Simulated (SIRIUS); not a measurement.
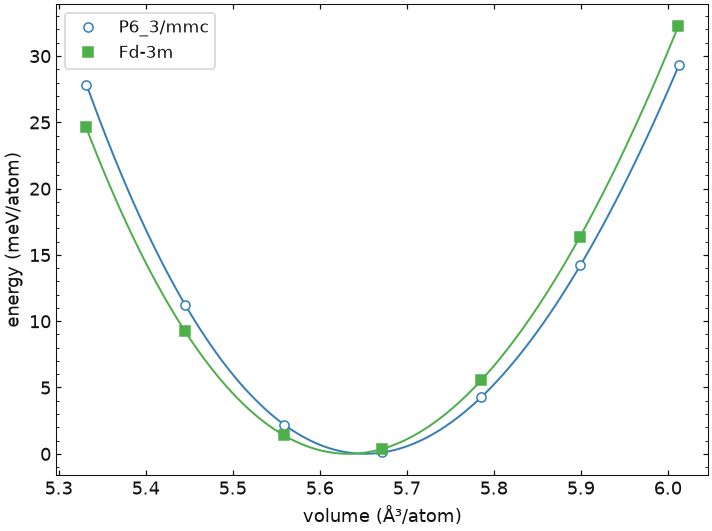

The picture above shows the energy against volume, with one curve for each structure, for C. Each energy curve has its own zero, so the curves don't rank the structures.

Computed with SIRIUS 7.12.0: plane-wave DFT, no spin polarisation; energies at scaled volumes of the given cell, shape and fractions fixed, counted from the fit's minimum, third-order Birch-Murnaghan fit. Level: PBEsol.

occupations Fermi–Dirac; smearing width 0.05 eV; potentials dojo sr pbesol 0.4.1 standard; wave cutoff 1127 eV; density cutoff 4507 eV.

Settings that differ: P6_3/mmc: k mesh 12×12×7; Fd-3m: k mesh 13×13×13.

The numbers behind the figure:

P6_3/mmc:
```tsv
volume (Å³/atom)	energy (meV/atom)
5.3318	27.81
5.4452	11.21
5.5587	2.20
5.6721	0.10
5.7856	4.29
5.8990	14.21
6.0124	29.33
```

Fd-3m:
```tsv
volume (Å³/atom)	energy (meV/atom)
5.3315	24.62
5.4450	9.27
5.5584	1.41
5.6718	0.37
5.7853	5.53
5.8987	16.34
6.0122	32.28
```

Caveats: the atomic fractions, and in a volume scan the shape, are frozen while scaling, which makes layered, chain and framework solids too stiff.

Of two timed runs behind this (PBEsol equation of state; inputs of 2 to 4 atoms), the shorter took 1.7 min of wall time and the longer 5.1 min, on one thread of Intel Xeon Platinum 8259CL (Skylake/Cascade Lake) or Intel Xeon Platinum 8375C (Ice Lake). The hosts were shared with other jobs.
